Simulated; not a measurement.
**Si11O24 (cell charge −2, with a compensating background) (cell with a defect): density, localisation and related maps**

The calculation's input:

```
crystal:
  lattice:
    - [2.5100214627, 4.3474847016, -5.5094746217]
    - [2.5100214627, 4.3474847016, 5.5094746217]
    - [7.5300643882, -4.3474847015, 0.0]
  atoms:
    - { symbol: Si, position: [0.0138972485, 0.0138972485, 0.5] }
    - { symbol: Si, position: [0.2608827041, 0.2608827041, 0.0] }
    - { symbol: Si, position: [0.5125590319, 0.5125590319, 0.5] }
    - { symbol: Si, position: [0.0251411628, 0.7096491893, 0.2630107285] }
    - { symbol: Si, position: [0.2876673968, 0.952850129, 0.7620865844] }
    - { symbol: Si, position: [0.5358434754, 0.2019795151, 0.2620626626] }
    - { symbol: Si, position: [0.7887359725, 0.448662663, 0.7635802261] }
    - { symbol: Si, position: [0.952850129, 0.2876673968, 0.2379134156] }
    - { symbol: Si, position: [0.2019795151, 0.5358434754, 0.7379373374] }
    - { symbol: Si, position: [0.448662663, 0.7887359725, 0.2364197739] }
    - { symbol: Si, position: [0.7096491893, 0.0251411628, 0.7369892715] }
    - { symbol: O, position: [0.7730427418, 0.5464930855, 0.9298931789], spin: 0.5 }
    - { symbol: O, position: [0.0287391633, 0.8123278364, 0.4315197406] }
    - { symbol: O, position: [0.2710147502, 0.0647611938, 0.920804558] }
    - { symbol: O, position: [0.5178020994, 0.3167191651, 0.4190018846] }
    - { symbol: O, position: [0.2898245536, 0.4195950725, 0.8723281693] }
    - { symbol: O, position: [0.5355690584, 0.672757283, 0.3734450121] }
    - { symbol: O, position: [0.8237560509, 0.8934710439, 0.8406032247], spin: 0.5 }
    - { symbol: O, position: [0.0472756614, 0.1710450981, 0.3697725895] }
    - { symbol: O, position: [0.9969296889, 0.4563860528, 0.7001916095] }
    - { symbol: O, position: [0.2366825495, 0.7156085574, 0.2071097972] }
    - { symbol: O, position: [0.4970237839, 0.9581704207, 0.7076761352] }
    - { symbol: O, position: [0.7452099042, 0.2101892682, 0.2094274906] }
    - { symbol: O, position: [0.0647611938, 0.2710147502, 0.079195442] }
    - { symbol: O, position: [0.3167191651, 0.5178020994, 0.5809981154] }
    - { symbol: O, position: [0.5464930855, 0.7730427418, 0.0701068211], spin: 0.5 }
    - { symbol: O, position: [0.8123278364, 0.0287391633, 0.5684802594] }
    - { symbol: O, position: [0.9581704207, 0.4970237839, 0.2923238648] }
    - { symbol: O, position: [0.2101892682, 0.7452099042, 0.7905725094] }
    - { symbol: O, position: [0.4563860528, 0.9969296889, 0.2998083905] }
    - { symbol: O, position: [0.7156085574, 0.2366825495, 0.7928902028] }
    - { symbol: O, position: [0.8934710439, 0.8237560509, 0.1593967753], spin: 0.5 }
    - { symbol: O, position: [0.1710450981, 0.0472756614, 0.6302274105] }
    - { symbol: O, position: [0.4195950725, 0.2898245536, 0.1276718307] }
    - { symbol: O, position: [0.672757283, 0.5355690584, 0.6265549879] }
  host:
    lattice:
      - [5.0200429255, 0.0, 0.0]
      - [-2.5100214628, 4.3474847015, 0.0]
      - [0.0, 0.0, 5.5094746217]
    atoms:
      - { symbol: Si, position: [0.5234748573, 0.5234748573, 0.0] }
      - { symbol: Si, position: [0.0, 0.4765251427, 0.6666666667] }
      - { symbol: Si, position: [0.4765251427, 0.0, 0.3333333333] }
      - { symbol: O, position: [0.2557642082, 0.4144596219, 0.7945742551] }
      - { symbol: O, position: [0.5855403781, 0.8413045863, 0.1279075884] }
      - { symbol: O, position: [0.1586954137, 0.7442357918, 0.4612409217] }
      - { symbol: O, position: [0.4144596219, 0.2557642082, 0.2054257449] }
      - { symbol: O, position: [0.7442357918, 0.1586954137, 0.5387590783] }
      - { symbol: O, position: [0.8413045863, 0.5855403781, 0.8720924116] }
total_charge: -2
basis:
  ecutwfc: 420
  xc_grid: 2
kpoints:
  mp_grid: { grid: [2, 2, 2], shift: [0.5, 0.5, 0.5] }
hamiltonian:
  xc: pbe
scf:
  occupations: { method: gaussian, width: 0.01 }
output:
  forces: true
  stress: false
  eigenvalues: true
  populations: true
  charged_corrections:
    defect_position: [0.76173743, 0.76173743, 0.0]
    epsilon: [[4.5605, 0.0, 0.0], [0.0, 4.5605, 0.0], [0.0, 0.0, 4.7897]]
  write_density: true
  write_potential: true
  elf: true
  volumetric_format: npy
magnetization:
  spin_polarized: true
relax:
  adjacent_minimum: "off"
  f_tol: 0.025
  max_steps: 45
```

Command:

```sh
dft run input.yaml --threads 4 --pin off --max-ram 10240MiB --backend cpu --events-out ev --progress --plain --runs-dir out
```

The fields are those of the run's last geometry, not of the input's.

Spin-polarised.

All numbers below come from DFT PBE, scalar-relativistic, plane waves, PAW.

In a PAW calculation such maps are meaningful between the atoms, not at the nuclei.

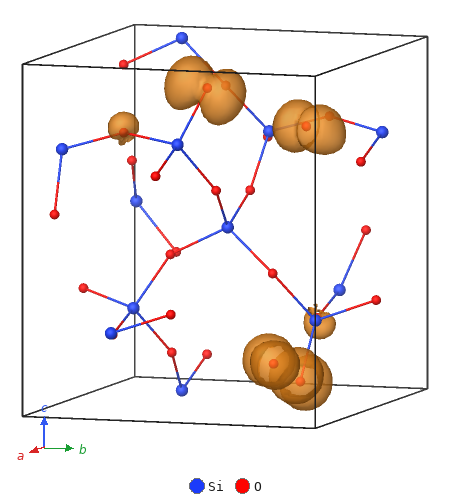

Figure 1. Isosurfaces of the spin density at +0.05 (orange) and −0.05 e/Å³ (purple), seen slightly off an axis. Sticks mark near contacts.

Where is the spin, and how is it ordered?

Answer. The largest spin moments sit on O: +0.4 μB (×2) in one cell of 35 atoms, with smaller moments on other sites: O (up to +0.28 μB): parallel moments (a ferromagnetic arrangement) in this solution. The cell of the calculation (35 atoms) carries 2.0 μB of net spin moment. Only one sign reaches the isovalue.

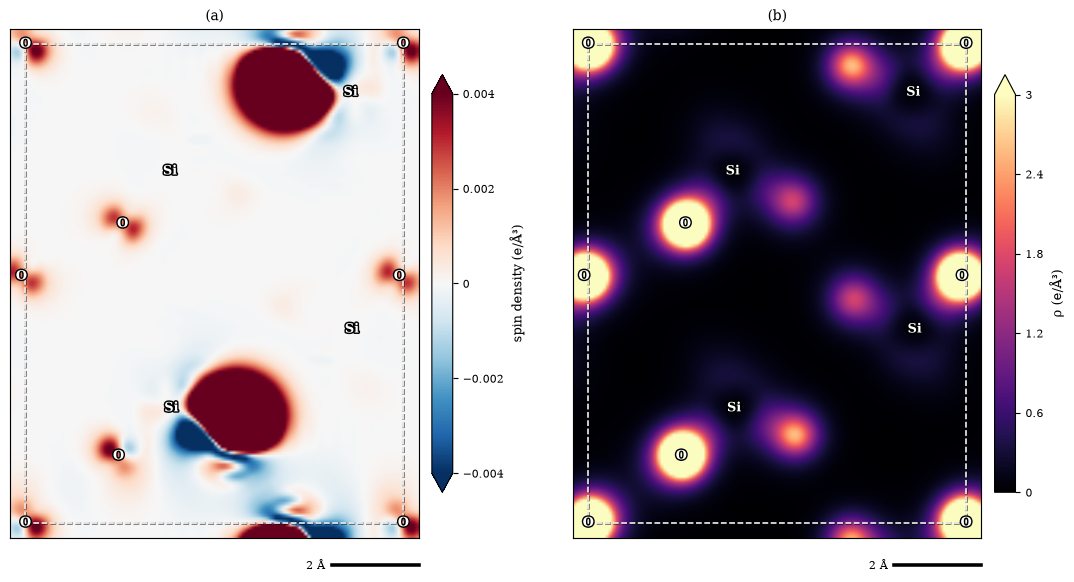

Figure 2. (a) magnetisation density (up minus down); (b) valence electron density on the (110) plane of the calculation cell.

What does the map show?

Answer. Atoms in the plane: Si and O.
Atoms just off the plane (Si, 0.9 Å away and O, 0.5 Å away) can leave unmarked features too.
Si–O (1.64 Å): ρ is about 1.2 e/Å³ halfway.
Between the atoms the lowest density in this plane is 0.005 e/Å³.

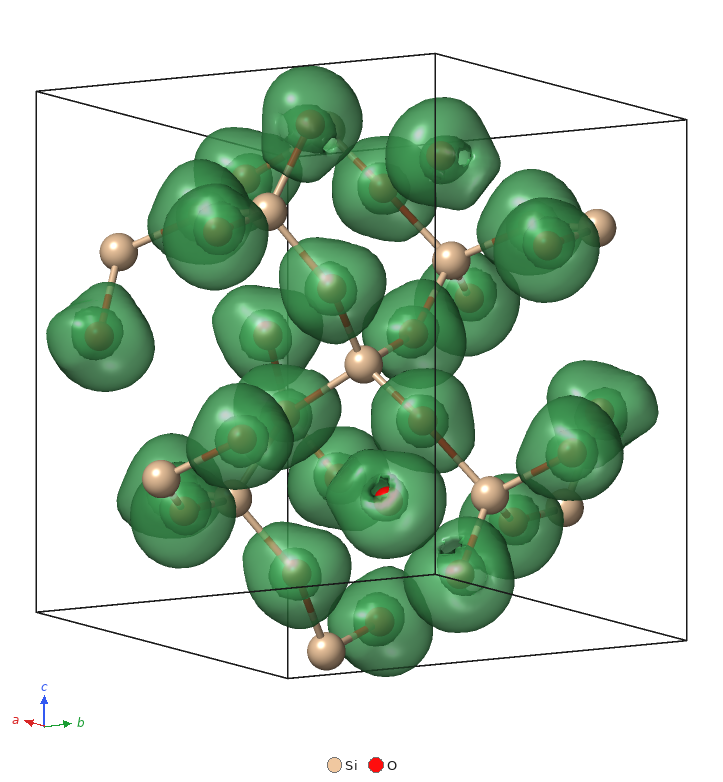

Figure 3. Isosurface of the ELF at 0.75 (green), seen at an oblique angle. Only the valence region is drawn (cores and ρ < 0.01 e/Å³ removed). Sticks mark near contacts.

What do the ELF domains correspond to?

Answer. The ELF exceeds this value in 24 regions on O in which the atom's valence shell and bonds are merged, counted in one cell of 35 atoms. Any copies at cell faces, edges or corners count once. Profiles from the grid: Si–O (1.59 Å): the ELF peaks at about 0.85 between the atoms; a polar covalent bond. Si–O (1.64 Å): the ELF peaks at about 0.85 between the atoms: a shared but strongly polarised pair.

Metal or insulator at this level of theory?

Answer. It is gapped, with a Kohn–Sham gap of 0.30 eV on the k-point mesh, an upper bound to the gap of this method.

Cost: the PBE relaxation behind this (35 atoms in its input) took 4.1 min (wall time) on 4 threads of Intel Xeon at 2.5 GHz (Skylake/Cascade Lake), with a peak memory of 1.5 GiB. The machine was shared, so the time is rough. The program was a development build.
